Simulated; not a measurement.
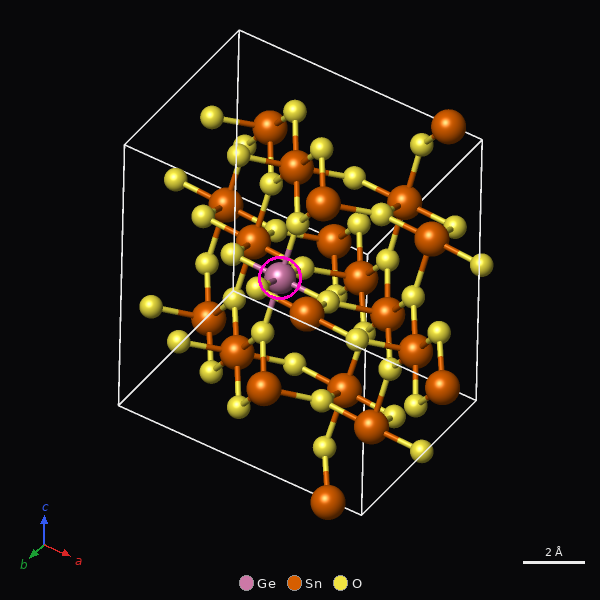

Structure drawing (ball-and-stick), viewed from a general direction. Thin lines show the supercell, with boundary atoms drawn in all their periodic places. The host is SnO2, in a cell of 48 sites, and the cell is neutral. A ring marks the defect's site.

What defect is present?

Germanium on a tin site (a substitutional impurity). It is bonded to six O in a distorted octahedral arrangement at about 2.0 Å.

The atoms were relaxed in the host's cell with the program, DFT PBE, scalar-relativistic, plane waves, PAW.

Run time: the PBE relaxation behind this (48 atoms in its input) took 39 s of wall time on 8 threads of Arm Neoverse V1, with a peak memory of 2.4 GiB. The machine was shared with other jobs. The program was a development build.
